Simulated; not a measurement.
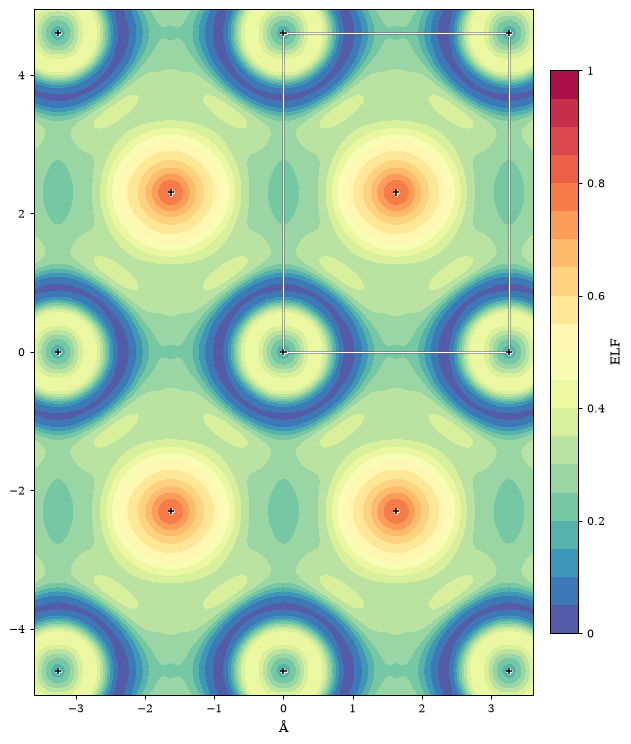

The ELF on a plane through atoms (crosses mark nuclei in the plane).

These are results of an electronic-structure code, DFT PBEsol, scalar-relativistic, plane waves, PAW, not measurements.

Candidates:
A. CdBr₂, a = 3.98 Å, b = 3.98 Å, c = 13.41 Å, α = 90.00°, β = 90.00°, γ = 120.00°. Space group P6₃mc; changed on purpose from its base cell (volume × 1.03, shape and atoms relaxed).
B. MgAu, a = 3.26 Å, b = 3.26 Å, c = 3.26 Å, α = 90.00°, β = 90.00°, γ = 90.00°. Space group Pm-3m; computed without spin polarisation.
C. SiS₂, a = 4.41 Å, b = 4.41 Å, c = 8.47 Å, α = 90.00°, β = 90.00°, γ = 90.00°. Space group I-42d; computed pressure about 40 GPa in this cell.

**Which system is this?**

Candidate B: MgAu on the (110) plane of the conventional cell, which holds Mg and Au. Mg–Au (2.82 Å): the ELF is about 0.35 at the midpoint.

Run times: 3 timed runs behind this (inputs of 2 to 6 atoms) took 14 to 90 s of wall time each, on one thread of Arm Neoverse V1. The hosts were shared, so the times are rough. The program was a development build.
